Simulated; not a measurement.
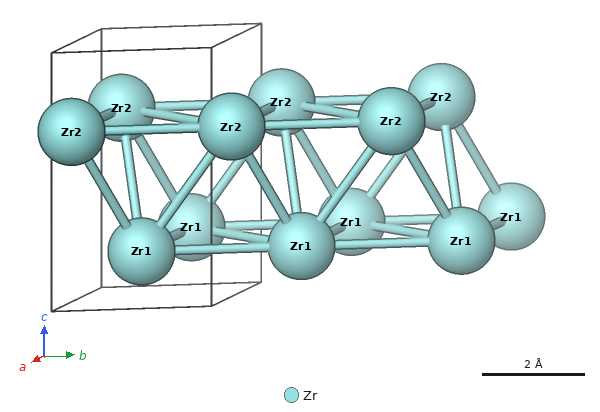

Reference structure: solid Zr (set up in P6_3/mmc). The picture is a ball-and-stick view of the cell of the calculation, repeated 2 × 3 × 1 with one cell outlined, seen slightly off an axis.

Computed with DFT PBE, scalar-relativistic, plane waves, PAW. Settings: plane-wave cutoff 420 eV; k-point mesh 15 × 15 × 8; occupations gaussian; smearing width 0.1 eV; no spin polarisation.

Now this is done to it. Biaxial strain in the a–b plane, +4.5 %, is applied. The c axis and the atoms are relaxed.

What does the calculation give for the changed structure?

Answer. Energy change: +43.9 meV per atom. Pressure: 0.0 GPa before, −4.2 GPa after. The principal stresses (compression positive) are 0.0 GPa along c and −6.3 GPa across it. Both are metals. The volume changes by +5.7 %, with a = b 3.232 → 3.377 Å (+4.5 %), c 5.170 → 5.002 Å (−3.3 %). The atoms keep their places relative to the cell (all moves are under 0.005 Å). Near-neighbour distances before and after: Zr–Zr 3.232 → 3.377 Å, Zr–Zr 3.188 → 3.171 Å. The space group stays P6_3/mmc (No. 194).

Drawn alike, the variant:

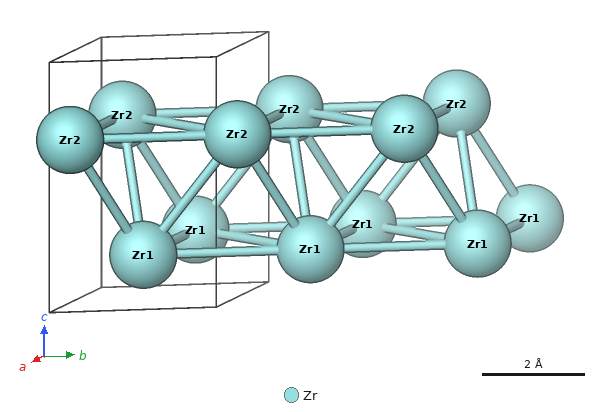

Wall time of the runs with 2 atoms in the input, where recorded: PBE single point, 10 s; PBE cell relaxation, 39 s. They ran on one thread (processor not recorded). This isn't a like-for-like benchmark. The program was a development build.
